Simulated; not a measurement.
Structure data:

```
W Se
1.0
     3.31436    0.00000    0.00000
    -1.65718    2.87032    0.00000
     0.00000    0.00000   16.99185
W Se
1 2
Direct
  0.00000 0.00000 0.50000
  0.33333 0.66667 0.59775
  0.33333 0.66667 0.40225
```

Q: Give a crystallographic description of this input.

A: The structure is one of WSe₂. The cell comprises 1 formula unit: 1 W, 2 Se. The neighbours of W are six Se in a trigonal prismatic arrangement at 2.53 Å. The neighbours of Se are three W in a trigonal pyramidal arrangement at 2.53 Å. Some metal-metal contacts may not be counted. The contacts within bonding distance build WSe2 layers parallel to (001).

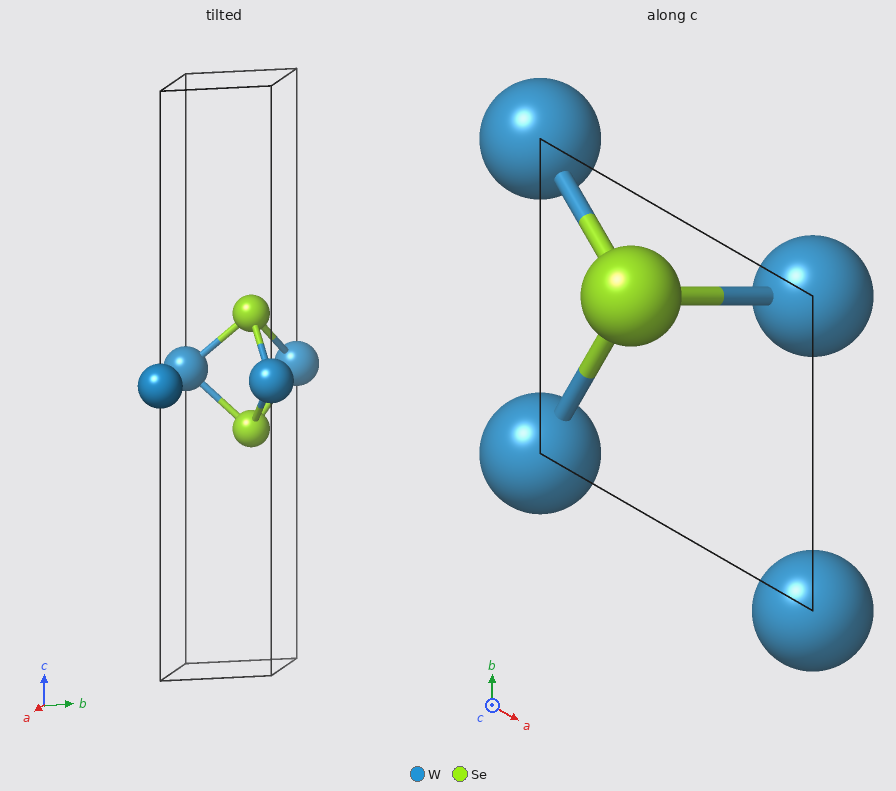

This ball-and-stick model is shown slightly off an axis and along the c axis. The outline marks the simulation cell. Colours: tungsten blue, selenium green.

Starting structure: a structure listed in the Materials Project. Later steps of the study changed the cell or its atoms. The atoms were relaxed in a fixed cell with the program, DFT r2SCAN, scalar-relativistic, plane waves, PAW.

Timing: the r2SCAN relaxation behind this (3 atoms in its input) needed 3.8 min on one thread of Intel Xeon at 2.5 GHz (Skylake/Cascade Lake), with a peak memory of 0.77 GiB. The host was shared, and the program was a development build.
